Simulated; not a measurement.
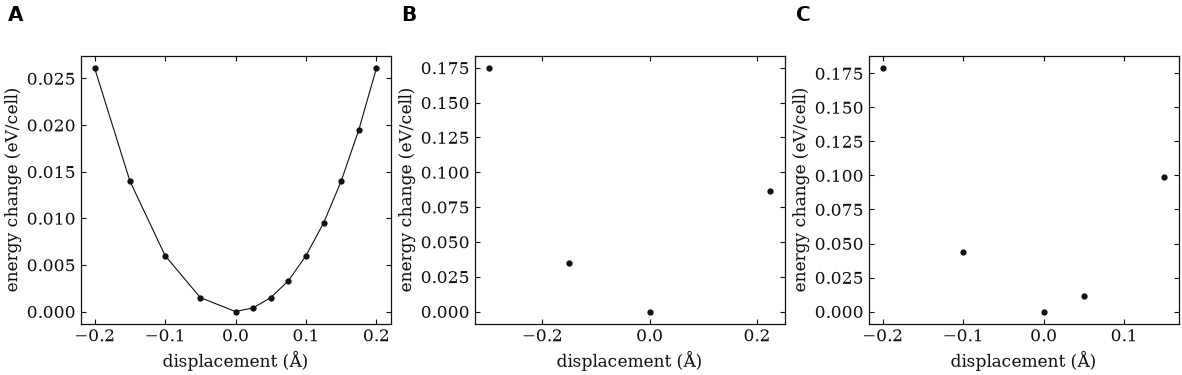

Each panel shows the energy change against displacement for one of these solids: KF, Fm-3m (No. 225), 19.1 Å³/atom, moved element K, direction [1.0, 0.0, 0.0]; TaRu, Pm-3m (No. 221), 16.2 Å³/atom, moved element Ru, direction [0.70711, 0.70711, 0.0]; TiC, Fm-3m (No. 225), 10.1 Å³/atom, moved element Ti, direction [0.0, 0.0, -1.0].

How it was computed, with an electronic-structure code: all atoms of one element of a crystal moved along a line, all else fixed, by plane-wave density functional theory with PAW datasets, free energies less that of the undisturbed cell, pressure positive in compression; scalar-relativistic. Level: LDA, no spin polarisation.

Match the panels to the solids.

Answer. A is KF (energy change from 0.0000 eV/cell to 0.0261 eV/cell); B is TaRu (energy change from 0.0000 eV/cell to 0.1747 eV/cell); C is TiC (energy change from 0.0000 eV/cell to 0.1788 eV/cell).

For KF, limits of the calculation: reference crystal is not relaxed.

For TaRu, limits of the calculation: reference crystal is not relaxed.

For TiC, limits of the calculation: reference crystal is not relaxed.

Timing: 18 of the runs behind this (LDA single point; inputs of 2 atoms) took 1.6 to 36 s of wall time each (median 5.1 s), on one thread (processor not recorded). The program was a development build.
